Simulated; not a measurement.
# LaCoO3: the cost of one run

Program: an electronic-structure code. Level of theory: DFT PBE+U (U_eff = 3.3 eV on Co 3d), scalar-relativistic, plane waves, PAW. These are calculated values, not measurements.

### Step 1. The system as given

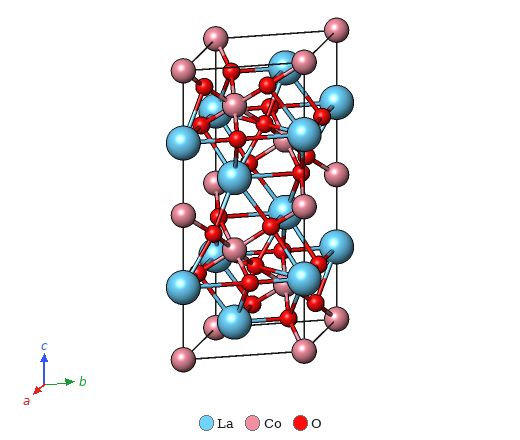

The starting structure, seen slightly off an axis (lanthanum blue, cobalt pink, oxygen red). Atoms on the faces are drawn again on the opposite ones. The cell drawn here is the conventional one.

Coordinates:

```cif
data_structure
_symmetry_space_group_name_H-M 'P 1'
_symmetry_Int_Tables_number 1
_cell_length_a 5.3416
_cell_length_b 5.3416
_cell_length_c 5.3416
_cell_angle_alpha 60.990
_cell_angle_beta 60.990
_cell_angle_gamma 60.990
_cell_volume 110.17
loop_
_atom_site_label
_atom_site_type_symbol
_atom_site_fract_x
_atom_site_fract_y
_atom_site_fract_z
_atom_site_occupancy
La1 La 0.25000 0.25000 0.25000 1
La2 La 0.75000 0.75000 0.75000 1
Co1 Co 0.00000 0.00000 0.00000 1
Co2 Co 0.50000 0.50000 0.50000 1
O1 O 0.19785 0.30215 0.75000 1
O2 O 0.75000 0.19785 0.30215 1
O3 O 0.30215 0.75000 0.19785 1
O4 O 0.80215 0.69785 0.25000 1
O5 O 0.25000 0.80215 0.69785 1
O6 O 0.69785 0.25000 0.80215 1
```

The moments start at Co 4.00 μB.

### Step 2. First run, at the start cell

input.yaml

```yaml
crystal:
  lattice:
    - [2.7106652673, 1.5650033217, 4.3284811391]
    - [-2.7106652673, 1.5650033217, 4.3284811391]
    - [0.0, -3.1300066435, 4.3284811391]
  atoms:
    - { symbol: La, position: [0.25, 0.25, 0.25] }
    - { symbol: La, position: [0.75, 0.75, 0.75] }
    - { symbol: Co, position: [0.0, 0.0, 0.0], spin: 4.0 }
    - { symbol: Co, position: [0.5, 0.5, 0.5], spin: 4.0 }
    - { symbol: O, position: [0.19785, 0.30215, 0.75] }
    - { symbol: O, position: [0.75, 0.19785, 0.30215] }
    - { symbol: O, position: [0.30215, 0.75, 0.19785] }
    - { symbol: O, position: [0.80215, 0.69785, 0.25] }
    - { symbol: O, position: [0.25, 0.80215, 0.69785] }
    - { symbol: O, position: [0.69785, 0.25, 0.80215] }
basis:
  ecutwfc: 420
  ecutrho_ratio: 4
kpoints:
  mp_grid: { grid: [3, 3, 3] }
hamiltonian:
  xc: pbe
  hubbard: { sites: [{ species: Co, l: d, u_eff: 3.3 }] }
scf:
  occupations: { method: gaussian, width: 0.05 }
output:
  forces: true
  stress: true
  eigenvalues: true
  populations: true
  hubbard: { sites: [{ species: La, l: f }, { species: Co, l: d }] }
magnetization:
  spin_polarized: true
```

Launch:

```
> dft run input.yaml --threads 8 --pin off --max-ram 22528MiB --backend cpu --events-out ev --progress --plain --runs-dir out
```

Q: Estimate wall time and peak memory on 8 threads of Arm Neoverse V2, shared host.

About 86 s, with a peak of 1.2 GiB.
